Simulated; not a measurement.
# ZrO$_{2}$: geometry relaxation (part 1 of 2)

System: ZrO$_{2}$ (P1, 6 atoms in the cell).
Method: DFT PBE, scalar-relativistic, plane waves, PAW, no spin polarisation.

The structure derives from an entry of the Crystallography Open Database. It belongs to a series of runs on one base structure; here: atom 4 moved 0.15 A; relaxed back.

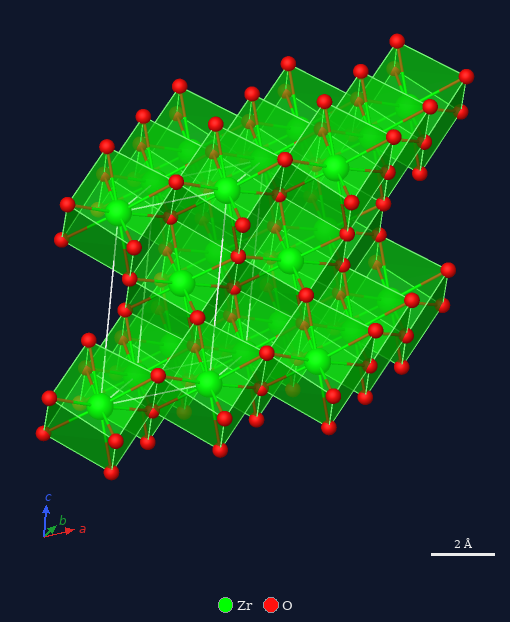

Figure 1. The structure as given in the input (polyhedral view of the cell of the calculation, repeated 2 × 2 × 1, seen slightly off an axis; polyhedra are completed across the faces of the cell).

Key numbers:

| quantity | value |
| --- | --- |
| outcome | converged |
| space group (tolerance 0.01 Å) | P1 (1) → Fm-3m (225) |
| electrons treated | 48 |
| free energy | −10647.6406 eV |
| Fermi energy | 13.565 eV |
| gap on the k-point mesh | 3.32 eV |
| pressure | 0.00 GPa |
| final volume | 66.95 Å³ |
| largest force (length of the vector) at the end | 0.001 eV/Å |
| final cell | a = 3.618 Å, b = 3.618 Å, c = 6.264 Å, α = 73.22°, β = 73.21°, γ = 60.00° |
| hardware | 1 thread of Arm Neoverse V2, 128 GiB of memory available, shared host |
| wall time | 2.5 min |
| peak memory | 0.49 GiB |

Input file:
```yaml
crystal:
  lattice:
    - [0.0, -2.5578981909, -2.5578981909]
    - [-2.5578981909, 0.0, -2.5578981909]
    - [2.5578981909, 2.5578981909, -5.1157963819]
  atoms:
    - { symbol: Zr, position: [-0.002790724, 0.0038867679, -0.0036378156] }
    - { symbol: Zr, position: [0.497209276, 0.5038867679, 0.4963621844] }
    - { symbol: O, position: [0.122209276, 0.1288867679, 0.6213621844] }
    - { symbol: O, position: [0.6389536199, 0.6055661603, 0.1431890782] }
    - { symbol: O, position: [0.372209276, 0.3788867679, 0.8713621844] }
    - { symbol: O, position: [0.872209276, 0.8788867679, 0.3713621844] }
basis:
  ecutwfc: 420
kpoints:
  mp_grid: { grid: [6, 6, 8] }
hamiltonian:
  xc: pbe
scf:
  occupations: { method: gaussian, width: 0.05 }
output:
  forces: true
  stress: true
  eigenvalues: true
relax:
  adjacent_minimum: "off"
  f_tol: 0.01
  max_steps: 80
  cell: { stress_tol: 0.1 }
```

Launched with:
```bash
dft run input.yaml --threads 1 --pin off --max-ram 2560MiB --backend cpu --events-out ev --progress --plain --runs-dir out
```

Log:
```
Engine: dft, aarch64-unknown-linux-gnu
Pseudopotentials: kind: paw
Pseudopotential: Zr, paw, valence charge 12, recommended cutoff 420 eV (normal), Zr.paw
Pseudopotential: O, paw, valence charge 6, recommended cutoff 420 eV (normal), O.paw
Functional definition: PBE
  parameter kappa = 0.804
  parameter beta = 0.06672455060314922
  exchange = pbe_x(kappa = kappa, mu = beta*pi^2/3)
  correlation = pbe_c(beta = beta)
Crystal: 6 atoms, lattice volume = 66.944 Å³
Basis set: ecut = 420 eV, 1297 PW (Γ), exchange–correlation on 50×50×90 points (8 copies of the dense FFT grid, shifted against one another)
Bands: 30, of which v1, the nominal top of the filled ones, is band 24 counted from 1 (23 counted from 0)
Symmetry: 1 space group operations
Space group: P1 (ITA 1), of the structure as read, at distance tolerance 4.1e-5 Å
k-points: 148 of 288 (time reversal used)
Non-local potential: Zr, projectors of the file, l = 0: 3, l = 1: 2, l = 2: 2, l = 3: 2
Non-local potential: O, projectors of the file, l = 0: 2, l = 1: 2, l = 2: 1
PAW form: soft (Blöchl's): semilocal exchange-correlation on the pseudo side does not see the compensation charge
PAW one-centre angular grid: Zr, 590 points (default); XC on 64 Gauss nodes
PAW one-centre angular grid: O, 110 points (default); XC on 64 Gauss nodes
Initial density: superposition of atomic densities (neutral atoms: chi_scale 0, normalization atom), corrected by the library's trained network
Initial wavefunctions: pseudopotential atomic-orbital guess
Functional: x = pbe(κ = 0.804, μ = 0.2195149727645171), c = pbe(β = 0.06672455060314922)
SCF iter   1: F=—  HF=-10647.497758 eV  |F-HF|=—  |Δ(HF+E_count)|=         —  Δρ=2.55e-3  dr2=3.38e-3  ethr=1.77e-3  ⟨swp⟩=4.7  Hψ=18047  notcnv=0
preconditioner: auto → Resta (q_TF=auto, 2.581 Å⁻¹)  ε∞=4.3  [insulator: Δε(μ)=3.283 eV  Ē_g=16.520 eV  σ=0.050 eV  W_gap=1.00  n_scr=22 (ndim 8)  ℏωp=30.1 eV  f_vac=0.025  D(μ)=0.00/eV (n_scr^D=0)  ε∞_Penn≈4.3]
SCF iter   2: F=—  HF=-10647.496768 eV  |F-HF|=—  |Δ(HF+E_count)|=   9.90e-4  Δρ=1.06e-3  dr2=3.33e-4  ethr=7.05e-6  ⟨swp⟩=2.0  Hψ=9173  notcnv=0
SCF iter   3: F=—  HF=-10647.496836 eV  |F-HF|=—  |Δ(HF+E_count)|=   6.76e-5  Δρ=5.25e-4  dr2=8.87e-5  ethr=6.94e-7  ⟨swp⟩=2.0  Hψ=6086  notcnv=0
SCF iter   4: F=—  HF=-10647.496946 eV  |F-HF|=—  |Δ(HF+E_count)|=   1.10e-4  Δρ=2.59e-4  dr2=2.44e-5  ethr=1.85e-7  ⟨swp⟩=2.1  Hψ=6067  notcnv=0
SCF iter   5: F=—  HF=-10647.496962 eV  |F-HF|=—  |Δ(HF+E_count)|=   1.64e-5  Δρ=6.76e-5  dr2=2.81e-6  ethr=5.07e-8  ⟨swp⟩=2.7  Hψ=7391  notcnv=0
SCF iter   6: F=—  HF=-10647.496964 eV  |F-HF|=—  |Δ(HF+E_count)|=   1.76e-6  Δρ=1.33e-5  dr2=1.45e-7  ethr=5.85e-9  ⟨swp⟩=2.1  Hψ=6190  notcnv=0
SCF iter   7: F=-10647.496964 eV  HF=-10647.496964 eV  |F-HF|=3.06e-9  |Δ(HF+E_count)|=   2.19e-7  Δρ=6.02e-6  dr2=2.36e-8  ethr=2.08e-10  ⟨swp⟩=7.4  Hψ=16512  notcnv=0
SCF 1 converged in 7 iterations: F = -10647.496964 eV  dr2 = 2.36e-8
  greatest PAW one-centre occupation: 0.995 electrons in one spin orbital (limit 2), on the Zr atom at site 1 (counted from 0), in its partial waves of l = 0
relax step   1: F+E_penalty+E_count = -10647.49696408 eV  Δ(F+E_penalty+E_count) = +0.000e0 eV  max|allowed force component| = 1.462e0 eV/Å  Δτ_max = 0.0000 Å  P = +0.913 GPa  Ω = 66.944 Å³  (7 SCF iters, dr2 threshold 1.00e-7 eV, accepted)
Crystal: 6 atoms, lattice volume = 66.894 Å³
Basis set: ecut = 420 eV, 1281 PW (Γ), exchange–correlation on 50×50×90 points (8 copies of the dense FFT grid, shifted against one another)
Initial density: handed on by an earlier stage of this run
Initial wavefunctions: those handed on with the density
iter 1 solved again at ethr=1.11e-4 eV; its pass at ethr=3.10e-3 eV (dr2=5.31e-2 eV) is discarded
SCF iter   1: F=—  HF=-10647.611068 eV  |F-HF|=—  |Δ(HF+E_count)|=         —  Δρ=8.58e-3  dr2=5.63e-2  ethr=1.11e-4  ⟨swp⟩=1.0  Hψ=26086  notcnv=0
preconditioner: auto → Resta (q_TF=auto, 2.581 Å⁻¹)  ε∞=4.3  [insulator: Δε(μ)=3.317 eV  Ē_g=16.543 eV  σ=0.050 eV  W_gap=1.00  n_scr=22 (ndim 8)  ℏωp=30.1 eV  f_vac=0.025  D(μ)=0.00/eV (n_scr^D=0)  ε∞_Penn≈4.3]
SCF iter   2: F=—  HF=-10647.602278 eV  |F-HF|=—  |Δ(HF+E_count)|=   8.79e-3  Δρ=4.41e-3  dr2=1.11e-2  ethr=1.11e-4  ⟨swp⟩=2.1  Hψ=6605  notcnv=0
SCF iter   3: F=—  HF=-10647.601348 eV  |F-HF|=—  |Δ(HF+E_count)|=   9.29e-4  Δρ=2.25e-3  dr2=2.99e-3  ethr=2.32e-5  ⟨swp⟩=2.0  Hψ=6941  notcnv=0  defer=1
SCF iter   4: F=—  HF=-10647.600917 eV  |F-HF|=—  |Δ(HF+E_count)|=   4.31e-4  Δρ=5.07e-4  dr2=1.76e-4  ethr=6.22e-6  ⟨swp⟩=2.0  Hψ=6283  notcnv=0  defer=1
SCF iter   5: F=—  HF=-10647.601032 eV  |F-HF|=—  |Δ(HF+E_count)|=   1.15e-4  Δρ=1.93e-4  dr2=2.02e-5  ethr=3.66e-7  ⟨swp⟩=2.2  Hψ=6687  notcnv=0  defer=1
SCF iter   6: F=—  HF=-10647.601033 eV  |F-HF|=—  |Δ(HF+E_count)|=   9.42e-7  Δρ=7.87e-5  dr2=3.30e-6  ethr=4.20e-8  ⟨swp⟩=2.0  Hψ=6408  notcnv=0  defer=1
SCF iter   7: F=-10647.601035 eV  HF=-10647.601034 eV  |F-HF|=2.12e-7  |Δ(HF+E_count)|=   1.73e-6  Δρ=2.14e-5  dr2=2.92e-7  ethr=1.25e-9  ⟨swp⟩=5.6  Hψ=17967  notcnv=0
SCF 2 converged in 7 iterations: F = -10647.601035 eV  dr2 = 2.92e-7
  greatest PAW one-centre occupation: 0.995 electrons in one spin orbital (limit 2), on the Zr atom at site 0 (counted from 0), in its partial waves of l = 0
relax step   2: F+E_penalty+E_count = -10647.60103463 eV  Δ(F+E_penalty+E_count) = -1.041e-1 eV  max|allowed force component| = 4.690e-1 eV/Å  Δτ_max = 0.1451 Å  P = +0.390 GPa  Ω = 66.894 Å³  energy of the carried Pulay correction = +2.107e-4 eV  (7 SCF iters, dr2 threshold 6.00e-7 eV, accepted)
Crystal: 6 atoms, lattice volume = 66.929 Å³
Basis set: ecut = 420 eV, 1291 PW (Γ), exchange–correlation on 50×50×90 points (8 copies of the dense FFT grid, shifted against one another)
iter 1 solved again at ethr=3.41e-5 eV; its pass at ethr=3.10e-3 eV (dr2=1.63e-2 eV) is discarded
SCF iter   1: F=—  HF=-10647.643038 eV  |F-HF|=—  |Δ(HF+E_count)|=         —  Δρ=5.64e-3  dr2=1.69e-2  ethr=3.41e-5  ⟨swp⟩=1.6  Hψ=24905  notcnv=0
preconditioner: auto → Resta (q_TF=auto, 2.581 Å⁻¹)  ε∞=4.3  [insulator: Δε(μ)=3.320 eV  Ē_g=16.534 eV  σ=0.050 eV  W_gap=1.00  n_scr=22 (ndim 8)  ℏωp=30.1 eV  f_vac=0.025  D(μ)=0.00/eV (n_scr^D=0)  ε∞_Penn≈4.3]
SCF iter   2: F=—  HF=-10647.640449 eV  |F-HF|=—  |Δ(HF+E_count)|=   2.59e-3  Δρ=2.71e-3  dr2=2.90e-3  ethr=3.41e-5  ⟨swp⟩=2.1  Hψ=6166  notcnv=0
SCF iter   3: F=—  HF=-10647.640207 eV  |F-HF|=—  |Δ(HF+E_count)|=   2.42e-4  Δρ=1.35e-3  dr2=8.44e-4  ethr=6.04e-6  ⟨swp⟩=2.0  Hψ=6232  notcnv=0
SCF iter   4: F=—  HF=-10647.640179 eV  |F-HF|=—  |Δ(HF+E_count)|=   2.84e-5  Δρ=2.55e-4  dr2=3.24e-5  ethr=1.76e-6  ⟨swp⟩=2.0  Hψ=6024  notcnv=0
SCF iter   5: F=—  HF=-10647.640255 eV  |F-HF|=—  |Δ(HF+E_count)|=   7.67e-5  Δρ=6.31e-5  dr2=2.22e-6  ethr=6.76e-8  ⟨swp⟩=2.8  Hψ=7535  notcnv=0
SCF iter   6: F=—  HF=-10647.640257 eV  |F-HF|=—  |Δ(HF+E_count)|=   1.19e-6  Δρ=4.89e-5  dr2=1.35e-6  ethr=1.25e-9  ⟨swp⟩=7.0  Hψ=19633  notcnv=0
SCF iter   7: F=-10647.640256 eV  HF=-10647.640256 eV  |F-HF|=3.36e-8  |Δ(HF+E_count)|=   1.06e-7  Δρ=7.75e-6  dr2=3.42e-8  ethr=1.25e-9  ⟨swp⟩=2.2  Hψ=15013  notcnv=0
SCF 3 converged in 7 iterations: F = -10647.640256 eV  dr2 = 3.42e-8
relax step   3: F+E_penalty+E_count = -10647.64025645 eV  Δ(F+E_penalty+E_count) = -3.922e-2 eV  max|allowed force component| = 4.777e-3 eV/Å  Δτ_max = 0.0451 Å  P = +0.068 GPa  Ω = 66.929 Å³  energy of the carried Pulay correction = +6.420e-5 eV  (7 SCF iters, dr2 threshold 6.00e-7 eV, accepted)
Crystal: 6 atoms, lattice volume = 66.947 Å³
iter 1 solved again at ethr=1.09e-7 eV; its pass at ethr=3.10e-3 eV (dr2=5.22e-5 eV) is discarded
SCF iter   1: F=—  HF=-10647.640551 eV  |F-HF|=—  |Δ(HF+E_count)|=         —  Δρ=4.49e-4  dr2=8.55e-5  ethr=1.09e-7  ⟨swp⟩=3.0  Hψ=25962  notcnv=0
preconditioner: auto → Resta (q_TF=auto, 2.581 Å⁻¹)  ε∞=4.3  [insulator: Δε(μ)=3.317 eV  Ē_g=16.530 eV  σ=0.050 eV  W_gap=1.00  n_scr=22 (ndim 8)  ℏωp=30.1 eV  f_vac=0.025  D(μ)=0.00/eV (n_scr^D=0)  ε∞_Penn≈4.3]
SCF iter   2: F=—  HF=-10647.640598 eV  |F-HF|=—  |Δ(HF+E_count)|=   4.63e-5  Δρ=2.41e-4  dr2=2.44e-5  ethr=1.09e-7  ⟨swp⟩=2.3  Hψ=6901  notcnv=0
SCF iter   3: F=—  HF=-10647.640598 eV  |F-HF|=—  |Δ(HF+E_count)|=   6.74e-8  Δρ=5.41e-5  dr2=1.38e-6  ethr=5.09e-8  ⟨swp⟩=2.0  Hψ=6212  notcnv=0
SCF iter   4: F=-10647.640598 eV  HF=-10647.640598 eV  |F-HF|=8.03e-9  |Δ(HF+E_count)|=   2.66e-9  Δρ=2.19e-5  dr2=1.94e-7  ethr=1.14e-9  ⟨swp⟩=5.5  Hψ=17484  notcnv=0
SCF 4 converged in 4 iterations: F = -10647.640598 eV  dr2 = 1.94e-7
relax step   4: F+E_penalty+E_count = -10647.64059759 eV  Δ(F+E_penalty+E_count) = -3.411e-4 eV  max|allowed force component| = 3.882e-4 eV/Å  Δτ_max = 0.0021 Å  P = -0.000 GPa  Ω = 66.947 Å³  energy of the carried Pulay correction = -1.190e-5 eV  (4 SCF iters, dr2 threshold 5.47e-7 eV, accepted)
Initial wavefunctions: pseudopotential atomic-orbital guess (no wavefunctions were taken with the density)
iter 1 solved again at ethr=3.25e-9 eV; its pass at ethr=3.10e-3 eV (dr2=1.56e-6 eV) is discarded
SCF iter   1: F=—  HF=-10647.640524 eV  |F-HF|=—  |Δ(HF+E_count)|=         —  Δρ=2.30e-5  dr2=1.92e-7  ethr=3.25e-9  ⟨swp⟩=3.9  Hψ=32385  notcnv=0
preconditioner: auto → Resta (q_TF=auto, 2.581 Å⁻¹)  ε∞=4.3  [insulator: Δε(μ)=3.317 eV  Ē_g=16.531 eV  σ=0.050 eV  W_gap=1.00  n_scr=22 (ndim 8)  ℏωp=30.1 eV  f_vac=0.025  D(μ)=0.00/eV (n_scr^D=0)  ε∞_Penn≈4.3]
SCF iter   2: F=—  HF=-10647.640582 eV  |F-HF|=—  |Δ(HF+E_count)|=   5.83e-5  Δρ=1.08e-5  dr2=4.11e-8  ethr=4.01e-10  ⟨swp⟩=2.1  Hψ=8002  notcnv=0
SCF iter   3: F=—  HF=-10647.640582 eV  |F-HF|=—  |Δ(HF+E_count)|=   2.62e-8  Δρ=5.97e-6  dr2=1.31e-8  ethr=8.56e-11  ⟨swp⟩=2.6  Hψ=6359  notcnv=0
SCF iter   4: F=—  HF=-10647.640582 eV  |F-HF|=—  |Δ(HF+E_count)|=   1.64e-8  Δρ=2.30e-6  dr2=2.78e-9  ethr=2.72e-11  ⟨swp⟩=2.0  Hψ=6508  notcnv=0
SCF iter   5: F=-10647.640582 eV  HF=-10647.640582 eV  |F-HF|=2.55e-11  |Δ(HF+E_count)|=  2.22e-10  Δρ=5.88e-7  dr2=1.67e-10  ethr=1.00e-12  ⟨swp⟩=3.0  Hψ=18155  notcnv=0
SCF 5 converged in 5 iterations: F = -10647.640582 eV  dr2 = 1.67e-10
relax step   5: F+E_penalty+E_count = -10647.64058196 eV  Δ(F+E_penalty+E_count) = +1.563e-5 eV  max|allowed force component| = 3.937e-4 eV/Å  Δτ_max = 0.0000 Å  P = -0.001 GPa  Ω = 66.947 Å³  stress off target by 2.48e-2 GPa  SCF on the basis re-selected at this cell (its energy is not comparable with the rows above)  (5 SCF iters)
```

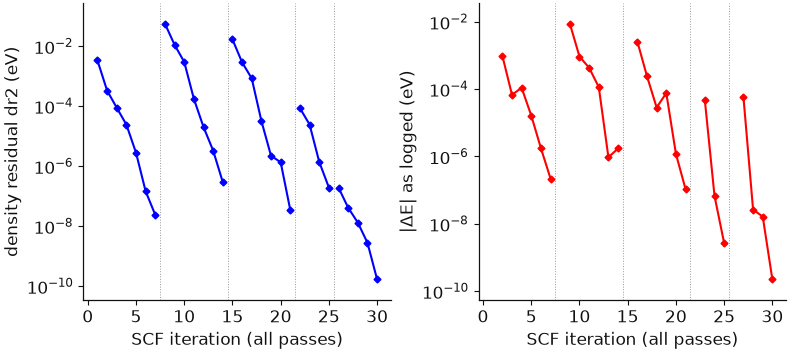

Figure 2. Convergence of the self-consistent field: density residual dr2 and size of the energy change against the SCF iteration. The dotted lines part the SCF passes of the relaxation: geometry steps, rejected trials and re-solves on a re-selected basis. The 5 passes take 4 to 7 iterations each, 30 in all.
